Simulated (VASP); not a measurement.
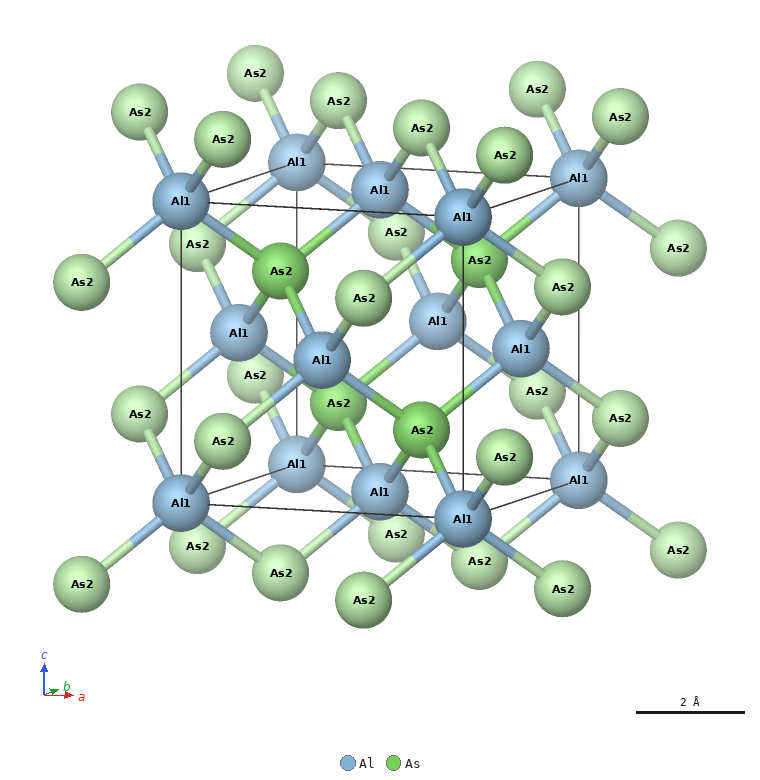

The structure (ball-and-stick view of the cell 4 times as large as that of the calculation, set on its symmetry axes, seen slightly off an axis; neighbours outside the cell are drawn fainter; atoms are numbered from 1 in the order of the input).

## AlAs: band-structure run

The run: band-structure run of AlAs (F-43m, 2 atoms in the cell). Method and program: Kohn-Sham DFT of a periodic cell, PBE, VASP PAW PBE potentials, recommended, no spin polarisation (VASP 6.6.1).

The structure derives from an entry of the Crystallography Open Database.

OSZICAR:
```
N       E                     dE             d eps       ncg     rms          rms(c)
DAV:   1     0.144127334004E+02    0.14413E+02   -0.31004E+03   638   0.553E+02
DAV:   2    -0.855279140321E+01   -0.22966E+02   -0.21777E+02   782   0.895E+01
DAV:   3    -0.958892666784E+01   -0.10361E+01   -0.10344E+01   829   0.184E+01
DAV:   4    -0.959615319754E+01   -0.72265E-02   -0.72259E-02   739   0.184E+00
DAV:   5    -0.959629571116E+01   -0.14251E-03   -0.14251E-03   768   0.247E-01    0.322E+00
RMM:   6    -0.940604433526E+01    0.19025E+00   -0.14064E-01   640   0.160E+00    0.193E+00
RMM:   7    -0.937327145835E+01    0.32773E-01   -0.11560E-01   657   0.159E+00    0.634E-01
RMM:   8    -0.937324543406E+01    0.26024E-04   -0.82457E-03   676   0.609E-01    0.103E-01
RMM:   9    -0.937333501733E+01   -0.89583E-04   -0.10282E-03   746   0.221E-01    0.512E-02
RMM:  10    -0.937339661323E+01   -0.61596E-04   -0.22894E-04   710   0.110E-01    0.932E-03
RMM:  11    -0.937340080823E+01   -0.41950E-05   -0.34033E-05   758   0.486E-02    0.112E-02
RMM:  12    -0.937340087306E+01   -0.64828E-07   -0.64837E-06   759   0.201E-02
   1 F= -.93734009E+01 E0= -.93734009E+01  d E =-.123681E-25
       N       E                     dE             ncg
DAV:   1     0.491938745718E+03   -0.60215E+04      638
DAV:   2    -0.133383250832E+03   -0.62532E+03      852
DAV:   3    -0.158169826341E+03   -0.24787E+02      892
DAV:   4    -0.158349601862E+03   -0.17978E+00      785
DAV:   5    -0.158353006174E+03   -0.34043E-02      819
DAV:   6    -0.158353108936E+03   -0.10276E-03      811
DAV:   7    -0.158353112201E+03   -0.32649E-05      829
DAV:   8    -0.158353112318E+03   -0.11669E-06      549
       N       E                     dE             ncg
DAV:   1     0.437627927720E+03   -0.63221E+04      638
DAV:   2    -0.186171752883E+03   -0.62380E+03      868
DAV:   3    -0.210902911257E+03   -0.24731E+02      776
DAV:   4    -0.211095887988E+03   -0.19298E+00      749
DAV:   5    -0.211100038561E+03   -0.41506E-02      788
DAV:   6    -0.211100175350E+03   -0.13679E-03      766
DAV:   7    -0.211100180040E+03   -0.46897E-05      754
DAV:   8    -0.211100180217E+03   -0.17702E-06      514
       N       E                     dE             ncg
DAV:   1     0.660219322062E+03   -0.46596E+04      638
DAV:   2    -0.208182810755E+02   -0.68104E+03      789
DAV:   3    -0.545587078565E+02   -0.33740E+02      799
DAV:   4    -0.548273608477E+02   -0.26865E+00      700
DAV:   5    -0.548321851476E+02   -0.48243E-02      749
DAV:   6    -0.548323170019E+02   -0.13185E-03      725
DAV:   7    -0.548323209583E+02   -0.39564E-05      691
DAV:   8    -0.548323210811E+02   -0.12277E-06      436
       N       E                     dE             ncg
DAV:   1     0.304623223270E+03   -0.80330E+04      638
DAV:   2    -0.257750933449E+03   -0.56237E+03      824
DAV:   3    -0.280245425363E+03   -0.22494E+02      785
DAV:   4    -0.280442285858E+03   -0.19686E+00      770
DAV:   5    -0.280446706644E+03   -0.44208E-02      791
DAV:   6    -0.280446854935E+03   -0.14829E-03      785
DAV:   7    -0.280446859936E+03   -0.50005E-05      774
DAV:   8    -0.280446860101E+03   -0.16515E-06      529
       N       E                     dE             ncg
DAV:   1     0.417808432695E+03   -0.74427E+04      646
DAV:   2    -0.193939523554E+03   -0.61175E+03      847
DAV:   3    -0.218108678031E+03   -0.24169E+02      802
DAV:   4    -0.218288638742E+03   -0.17996E+00      762
DAV:   5    -0.218291967491E+03   -0.33287E-02      825
DAV:   6    -0.218292055608E+03   -0.88117E-04      797
DAV:   7    -0.218292058622E+03   -0.30140E-05      768
DAV:   8    -0.218292058713E+03   -0.91042E-07      519
       N       E                     dE             ncg
DAV:   1     0.661163246784E+04   -0.15176E+04      110
DAV:   2     0.649624690437E+04   -0.11539E+03      137
DAV:   3     0.649189852972E+04   -0.43484E+01      196
DAV:   4     0.649189202068E+04   -0.65090E-02      145
DAV:   5     0.649189196842E+04   -0.52255E-04      169
DAV:   6     0.649189196825E+04   -0.17498E-06      158
```

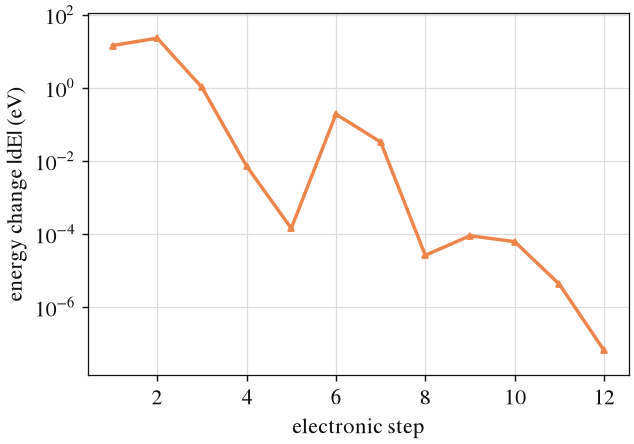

Convergence of the self-consistent field: energy change |dE| against the electronic step. It takes 12 electronic steps. The density is held fixed in the first few steps, and dE rises again when its update begins.

Parts of OUTCAR:
```
PREC = Accurate
   ENCUT = 520
   EDIFF = 1E-6
   ISMEAR = 0
   LREAL = False
   LASPH = True
   NELM = 100
   ISIF = 2
   GGA = PE

 ion  position               nearest neighbor table
   1  0.000  0.000  0.000-   2 2.45   2 2.45   2 2.45   2 2.45
   2  0.250  0.250  0.250-   1 2.45   1 2.45   1 2.45   1 2.45

  LATTYP: Found a face centered cubic cell.
 ALAT       =     5.6608000000

  Lattice vectors:

 A1 = (   0.0000000000,   2.8304000000,   2.8304000000)
 A2 = (   2.8304000000,   0.0000000000,   2.8304000000)
 A3 = (   2.8304000000,   2.8304000000,   0.0000000000)

Analysis of symmetry for initial positions (statically):
=====================================================================
 Subroutine PRICEL returns:
 Original cell was already a primitive cell.

 Routine SETGRP: Setting up the symmetry group for a
 face centered cubic supercell.

 Subroutine GETGRP returns: Found 24 space group operations
 (whereof 24 operations were pure point group operations)
 out of a pool of 48 trial point group operations.

The static configuration has the point symmetry T_d .

Analysis of symmetry for dynamics (positions and initial velocities):
=====================================================================
 Subroutine PRICEL returns:
 Original cell was already a primitive cell.

 Routine SETGRP: Setting up the symmetry group for a
 face centered cubic supercell.

 Subroutine GETGRP returns: Found 24 space group operations
 (whereof 24 operations were pure point group operations)
 out of a pool of 48 trial point group operations.

The dynamic configuration has the point symmetry T_d .

 Subroutine INISYM returns: Found 24 space group operations
 (whereof 24 operations are pure point group operations),
 and found     1 'primitive' translations

----------------------------------------------------------------------------------------

                                     Primitive cell

  volume of cell :      45.3496

  direct lattice vectors                    reciprocal lattice vectors
     0.000000000  2.830400000  2.830400000    -0.176653477  0.176653477  0.176653477
     2.830400000  0.000000000  2.830400000     0.176653477 -0.176653477  0.176653477
     2.830400000  2.830400000  0.000000000     0.176653477  0.176653477 -0.176653477

  length of vectors
     4.002790067  4.002790067  4.002790067     0.305972797  0.305972797  0.305972797

  position of ions in fractional coordinates (direct lattice)
     0.000000000  0.000000000  0.000000000
     0.250000000  0.250000000  0.250000000

  ion indices of the primitive-cell ions
   primitive index   ion index
                 1           1
                 2           2

----------------------------------------------------------------------------------------

 KPOINTS: Automatic mesh

Automatic generation of k-mesh.
 Grid dimensions read from file:
 generate k-points for:    8    8    8

 Generating k-lattice:

  Cartesian coordinates                     Fractional coordinates (reciprocal lattice)
    -0.022081685  0.022081685  0.022081685     0.125000000  0.000000000  0.000000000
     0.022081685 -0.022081685  0.022081685     0.000000000  0.125000000  0.000000000
     0.022081685  0.022081685 -0.022081685     0.000000000  0.000000000  0.125000000

  Length of vectors
     0.038246600  0.038246600  0.038246600

  Shift w.r.t. Gamma in fractional coordinates (k-lattice)
     0.000000000  0.000000000  0.000000000

 Subroutine IBZKPT returns following result:
 ===========================================

 Found     29 irreducible k-points:

 Following reciprocal coordinates:
            Coordinates               Weight
  0.000000  0.000000  0.000000      1.000000
  0.125000  0.000000  0.000000      8.000000
  0.250000  0.000000  0.000000      8.000000
  0.375000  0.000000  0.000000      8.000000
  0.500000  0.000000  0.000000      4.000000
  0.125000  0.125000  0.000000      6.000000
  0.250000  0.125000  0.000000     24.000000
  0.375000  0.125000  0.000000     24.000000
  0.500000  0.125000  0.000000     24.000000
 -0.375000  0.125000  0.000000     24.000000
 -0.250000  0.125000  0.000000     24.000000
 -0.125000  0.125000  0.000000     12.000000
  0.250000  0.250000  0.000000      6.000000
  0.375000  0.250000  0.000000     24.000000
  0.500000  0.250000  0.000000     24.000000
 -0.375000  0.250000  0.000000     24.000000
 -0.250000  0.250000  0.000000     12.000000
  0.375000  0.375000  0.000000      6.000000
  0.500000  0.375000  0.000000     24.000000
 -0.375000  0.375000  0.000000     12.000000
  0.500000  0.500000  0.000000      3.000000
  0.375000  0.250000  0.125000     24.000000
  0.500000  0.250000  0.125000     48.000000
 -0.375000  0.250000  0.125000     24.000000
 [... further k-points ...]
   k-points           NKPTS =     29   k-points in BZ     NKDIM =     29   number of bands    NBANDS=     11
   number of dos      NEDOS =    301   number of ions     NIONS =      2
   total plane-waves  NPLWV =  27000
   dimension x,y,z NGX =    30 NGY =   30 NGZ =   30
   dimension x,y,z NGXF=    60 NGYF=   60 NGZF=   60
   ions per type =               1   1
   NGX,Y,Z   is equivalent  to a cutoff of  12.46, 12.46, 12.46 a.u.
   NGXF,Y,Z  is equivalent  to a cutoff of  24.92, 24.92, 24.92 a.u.
 SYSTEM =  unknown system
   PREC   = accura    normal or accurate (medium, high low for compatibility)
   ISTART =      0    job   : 0-new  1-cont  2-samecut
   ICHARG =      2    charge: 1-file 2-atom 10-const
   ISPIN  =      1    spin polarized calculation?
   LNONCOLLINEAR =      F non collinear calculations
   LSORBIT =      F    spin-orbit coupling
   LASPH  =      T    aspherical Exc in radial PAW
   ENCUT  =  520.0 eV  38.22 Ry    6.18 a.u.   7.44  7.44  7.44*2*pi/ulx,y,z
   NELM   =    100;   NELMIN=  2; NELMDL= -5     # of ELM steps
   EDIFF  = 0.1E-05   stopping-criterion for ELM
   LREAL  =      F    real-space projection
   EDIFFG = 0.1E-04   stopping-criterion for IOM
   NSW    =      0    number of steps for IOM
   IBRION =     -1    ionic relax: 0-MD 1-quasi-New 2-CG
   NFREE  =      0    steps in history (QN), initial steepest desc. (CG)
   ISIF   =      2    stress and relaxation
   ISYM   =      2    0-nonsym 1-usesym 2-fastsym
   POTIM  = 0.5000    time-step for ionic-motion
   TEBEG  =    0.0;   TEEND  =   0.0 temperature during run
   PSTRESS=    0.0 pullay stress
   NELECT =       8.0000    total number of electrons
   NUPDOWN=      -1.0000    fix difference up-down
   EMIN   =  10.00;   EMAX   =-10.00  energy-range for DOS
   EFERMI =   0.00;   METHOD = LEGACY
   ISMEAR =     0;   SIGMA  =   0.02  broadening in eV -4-tet -1-fermi 0-gaus
   EFERMI_NEDOS =   21; number of points for ismear=-14 and -15
   IALGO  =     68    algorithm
   IMIX   =      4    mixing-type and parameters
     AMIX     =   0.40;   BMIX     =  1.00
     AMIX_MAG =   1.60;   BMIX_MAG =  1.00
  volume/ion in A,a.u.               =      22.67       153.02
  Fermi-wavevector in a.u.,A,eV,Ry     =   0.918150  1.735052 11.469706  0.843000
  Thomas-Fermi vector in A             =   2.043199
   LORBIT       =      0    0 simple, 1 ext, 2 COOP (PROOUT), +10 PAW based schemes
   GGA     = PE    functional components
   LHFCALC =     F    Hartree Fock is set to
   AEXX    =    0.0000 exact exchange contribution
   IVDW    =     0    specifies the selected vdW correction
   LEPSILON=     F    determine dielectric tensor
   LRPA    =     F    only Hartree local field effects (RPA)
 non-spin polarized calculation
 RMM-DIIS sequential band-by-band and
 Gauss-broadening in eV      SIGMA  =   0.02
  energy-cutoff  :      520.00
  volume of cell :       45.35
 maximum number of plane-waves:      1243
 NGX is ok and might be reduce to    30
   NGX = 15   NGY = 15   NGZ = 15

 number of electron       8.0000000 magnetization

 Free energy of the ion-electron system (eV)
  ---------------------------------------------------
  ext. energy  EPLUGINS =         0.00000000
  ---------------------------------------------------
  free energy    TOTEN  =        -9.37340087 eV

  energy without entropy =       -9.37340087  energy(sigma->0) =       -9.37340087

 E-fermi :   4.0308     XC(G=0):  -9.0416     alpha+bet :-10.2766

 val. band max:        3.8893040285   @ k =   0.0000   0.0000   0.0000
 cond. band min:       5.3241300901   @ k =   0.5000   0.5000   0.0000
 fundamental gap:      1.4348260617
 Fermi energy:         4.0307684694

 k-point     1 :       0.0000    0.0000    0.0000
  band No.  band energies     occupation
      1      -7.9755      2.00000
      2       3.8893      2.00000
      3       3.8893      2.00000
      4       3.8893      2.00000
      5       5.9505      0.00000
      6       8.1766      0.00000
      7       8.1766      0.00000
      8       8.1766      0.00000
      9      12.7604      0.00000
     10      12.9008      0.00000
     11      12.9008      0.00000

 k-point     2 :       0.1250    0.0000    0.0000
  band No.  band energies     occupation
      1      -7.8225      2.00000
      2       2.4636      2.00000
      3       3.7281      2.00000
      4       3.7281      2.00000
      5       6.6910      0.00000
      6       8.4588      0.00000
      7       8.4588      0.00000
      8       8.5867      0.00000
      9      12.2983      0.00000
     10      12.2983      0.00000
     11      13.4803      0.00000

 k-point     3 :       0.2500    0.0000    0.0000
  band No.  band energies     occupation
      1      -7.3979      2.00000
      2       0.5040      2.00000
      3       3.4101      2.00000
      4       3.4101      2.00000
      5       6.5077      0.00000
      6       8.8006      0.00000
      7       8.8006      0.00000
      8      10.3450      0.00000
      9      12.1955      0.00000
     10      12.1955      0.00000
     11      13.2879      0.00000

 k-point     4 :       0.3750    0.0000    0.0000
  band No.  band energies     occupation
      1      -6.8483      2.00000
      2      -1.0460      2.00000
      3       3.1562      2.00000
      4       3.1562      2.00000
      5       6.1627      0.00000
      6       8.6859      0.00000
      7       8.6859      0.00000
      8      11.6051      0.00000
      9      13.4948      0.00000
     10      13.4948      0.00000
     11      13.6326      0.00000

 k-point     5 :       0.5000    0.0000    0.0000
  band No.  band energies     occupation
      1      -6.5545      2.00000
      2      -1.6826      2.00000
      3       3.0639      2.00000
      4       3.0639      2.00000
      5       6.0329      0.00000
      6       8.5693      0.00000
      7       8.5693      0.00000
      8      11.6400      0.00000
      9      15.0847      0.00000
     10      15.4502      0.00000
     11      15.4508      0.00000

 [... the levels of 18 k-points are left out ...]

 k-point    24 :      -0.3750    0.2500    0.1250
  band No.  band energies     occupation
      1      -6.2917      2.00000
      2      -1.3725      2.00000
      3       1.1988      2.00000
      4       2.3470      2.00000
      5       7.5594      0.00000
      6       8.1347      0.00000
      7      10.5703      0.00000
      8      11.5338      0.00000
      9      12.2500      0.00000
     10      14.9028      0.00000
     11      16.1905      0.00000

 [... further k-points ...]

------------------------ aborting loop because EDIFF is reached ----------------------------------------

  FORCE on cell =-STRESS in cart. coord.  units (eV):
  Direction    XX          YY          ZZ          XY          YZ          ZX
  --------------------------------------------------------------------------------------
  -------------------------------------------------------------------------------------
  Total        0.7867352      0.7867352      0.7867352      0.0000000      0.0000000      0.0000000
  in kB       27.7949397     27.7949397     27.7949397      0.0000000      0.0000000      0.0000000
  external PRESSURE =      27.7949397 kB  Pullay stress =       0.0000000 kB

 VOLUME and BASIS-vectors are now :
 -----------------------------------------------------------------------------
  energy-cutoff  :      520.00
  volume of cell :       45.35
      direct lattice vectors                 reciprocal lattice vectors
     0.000000000  2.830400000  2.830400000    -0.176653477  0.176653477  0.176653477
     2.830400000  0.000000000  2.830400000     0.176653477 -0.176653477  0.176653477
     2.830400000  2.830400000  0.000000000     0.176653477  0.176653477 -0.176653477

 POSITION                                       TOTAL-FORCE (eV/Angst)
 -----------------------------------------------------------------------------------
      0.00000      0.00000      0.00000         0.000000      0.000000      0.000000
      1.41520      1.41520      1.41520        -0.000000     -0.000000     -0.000000
 -----------------------------------------------------------------------------------
    total drift:                               -0.000000     -0.000000     -0.000000

  FREE ENERGIE OF THE ION-ELECTRON SYSTEM (eV)
  ---------------------------------------------------
  free  energy   TOTEN  =        -9.3734008731 eV

  energy  without entropy=       -9.3734008731  energy(sigma->0) =       -9.37340087
```

CONTCAR:
```
AlAs
   1.00000000000000
     0.0000000000000000    2.8304000000000000    2.8304000000000000
     2.8304000000000000    0.0000000000000000    2.8304000000000000
     2.8304000000000000    2.8304000000000000    0.0000000000000000
  Al              As
     1     1
Direct
     0.0000000000000000    0.0000000000000000    0.0000000000000000
     0.2500000000000000    0.2500000000000000    0.2500000000000000

  0.00000000E+00  0.00000000E+00  0.00000000E+00
  0.00000000E+00  0.00000000E+00  0.00000000E+00
```

This output came from the following input.

INCAR:
```
  PREC = Accurate
  ENCUT = 520
  EDIFF = 1E-6
  ISMEAR = 0
  SIGMA = 0.02
  LREAL = False
  LASPH = True
  NELM = 100
  ALGO = Fast
  ISIF = 2
  LWAVE = False
  LCHARG = False
  GGA = PE
  NBANDS = 11
```

KPOINTS:
```
Automatic mesh
0
Gamma
  8 8 8
```

KPOINTS_OPT:
```
path GXWKGLUWLK,UX
15
line-mode
reciprocal
 0.0000000000  0.0000000000  0.0000000000  G
 0.5000000000  0.0000000000  0.5000000000  X

 0.5000000000  0.0000000000  0.5000000000  X
 0.5000000000  0.2500000000  0.7500000000  W

 0.5000000000  0.2500000000  0.7500000000  W
 0.3750000000  0.3750000000  0.7500000000  K

 0.3750000000  0.3750000000  0.7500000000  K
 0.0000000000  0.0000000000  0.0000000000  G

 0.0000000000  0.0000000000  0.0000000000  G
 0.5000000000  0.5000000000  0.5000000000  L

 0.5000000000  0.5000000000  0.5000000000  L
 0.6250000000  0.2500000000  0.6250000000  U

 0.6250000000  0.2500000000  0.6250000000  U
 0.5000000000  0.2500000000  0.7500000000  W

 0.5000000000  0.2500000000  0.7500000000  W
 0.5000000000  0.5000000000  0.5000000000  L

 0.5000000000  0.5000000000  0.5000000000  L
 0.3750000000  0.3750000000  0.7500000000  K

 0.6250000000  0.2500000000  0.6250000000  U
 0.5000000000  0.0000000000  0.5000000000  X
```

POSCAR:
```
AlAs
1.0
    0.0000000000      2.8304000000      2.8304000000
    2.8304000000      0.0000000000      2.8304000000
    2.8304000000      2.8304000000      0.0000000000
Al As
1 1
Direct
    0.0000000000      0.0000000000      0.0000000000
    0.2500000000      0.2500000000      0.2500000000
```

Command:
```bash
cat potpaw_PBE.64/Al/POTCAR potpaw_PBE.64/As/POTCAR > POTCAR
mpirun -np 1 vasp_std > vasp.out
```

Summary:

| quantity | value |
| --- | --- |
| outcome | converged |
| space group (tolerance 0.01 Å) | F-43m (216) |
| electrons treated | 8 |
| free energy | −9.3734 eV |
| Fermi energy of the self-consistent step | 4.031 eV |
| gap on the k-point mesh | 1.43 eV |
| gap on the band path | 1.43 eV |
| pressure | 2.78 GPa |
| largest force (length of the vector) | under 0.001 eV/Å |
| hardware | 1 thread of Intel Xeon (Granite Rapids), 64 GiB of memory available, shared host |
| wall time | 27 s |
| peak memory | 0.18 GiB |
